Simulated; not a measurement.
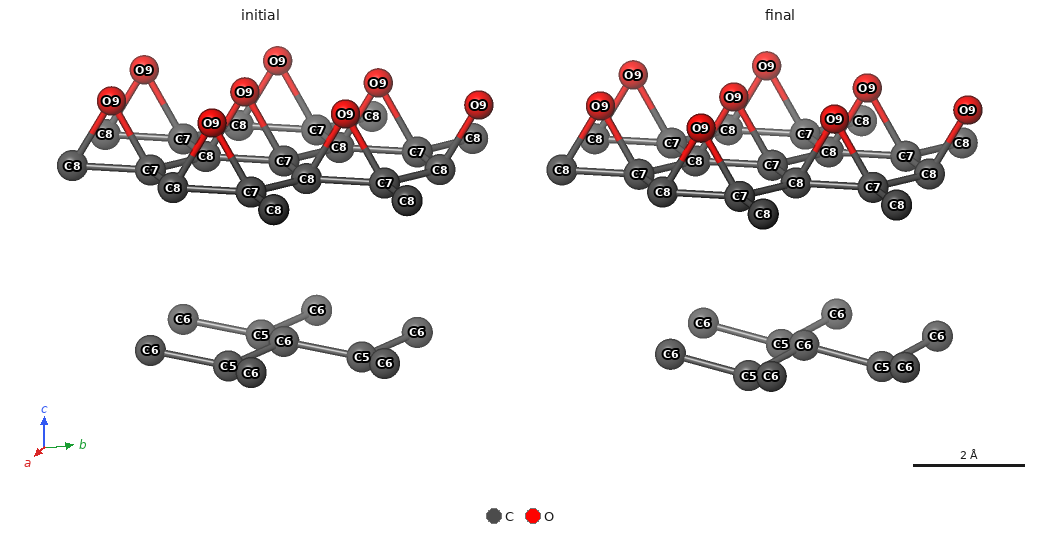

The structure of a slab of composition C8O (cut from the Fd-3m phase) before (left) and after (right) a constrained relaxation, at one scale.

A ball-and-stick model of the atoms within 4.2 Å of the atom that moves most (axes of the 3 × 3 repeat of the cell, outlined in the plane, without the vacuum), seen slightly off an axis.

Case: O put at a bridge C-C site. The slab is the (1 1 1) face of C with O on it. 4 atoms are held fixed.

Computed with DFT PBEsol, scalar-relativistic, plane waves, PAW.

Input
```yaml
crystal:
  lattice:
    - [2.5129226041, 0.0, 0.0]
    - [-1.2564613021, 2.1762548129, 0.0]
    - [0.0, 0.0, 25.6683263218]
  atoms:
    - { symbol: C, position: [0.3333333333, 0.6666666667, 0.3311474185] }
    - { symbol: C, position: [0.0, 0.0, 0.3511311203] }
    - { symbol: C, position: [0.0, 0.0, 0.4110822257] }
    - { symbol: C, position: [0.6666666667, 0.3333333333, 0.4310659274] }
    - { symbol: C, position: [0.6666666667, 0.3333333333, 0.504026835] }
    - { symbol: C, position: [0.3333333333, 0.6666666667, 0.5121084617] }
    - { symbol: C, position: [0.3333333333, 0.6666666667, 0.6426754034] }
    - { symbol: C, position: [0.0, 0.0, 0.6427605357] }
    - { symbol: O, position: [0.1666666667, 0.3333333333, 0.6910691003], spin: 2.0 }
basis:
  ecutwfc: 420
kpoints:
  mp_grid: { grid: [12, 12, 1] }
hamiltonian:
  xc: pbesol
scf:
  occupations: { method: gaussian, width: 0.05 }
output:
  forces: true
  eigenvalues: true
  populations: true
magnetization:
  spin_polarized: true
relax:
  adjacent_minimum: "off"
  f_tol: 0.03
  max_steps: 70
  constraints: [{ sites: [0, 1, 2, 3] }]
efield:
  axis: 3
  dipole_correction: true
  ramp_width: 0.04
```

Run as
```bash
dft run input.yaml --threads 2 --pin off --max-ram 5120MiB --backend cpu --events-out ev --progress --plain --runs-dir out
```

What changed between the two?

Answer. The energy falls by 77.9 meV per cell of the calculation in 10 accepted moves (12 points after the start). The largest force component left free by the constraints goes from 1.1 to 0.025 eV/Å. 2 steps only repeated the SCF at the same geometry. The forces were under the threshold at step 4 (counted from 0), but the run went on from there. The largest moves, 0.60 Å, are those of C7 and O9. C7 goes at 79° to the normal (−c side). By element the largest moves are C 0.60 Å, O 0.59 Å. The cell doesn't change. Near-neighbour distances that change, for instance: C5–C6 1.466 → 1.485 Å, C7–C8 1.451 → 1.432 Å, C7–O9 1.438 → 1.421 Å, C7–C8 (another image) 1.451 → 1.460 Å. Among the angles between lasting bonds that change: C5–C6–C5 118.0° → 115.6°. The program noted that the starting moments weren't kept. The run may lie on a higher electronic state than the lowest, so the end point isn't shown to be the ground-state structure.

Limits of the set-up: the periodic images lie only 2.5 Å apart, so the values are limited by the cell's size.

Cost: the PBEsol relaxation behind this (9 atoms in its input) took 4.5 min of wall time on 2 threads of Intel Xeon Platinum 8259CL (Skylake/Cascade Lake), with a peak memory of 0.72 GiB. The host was shared with other jobs. The program was a development build.
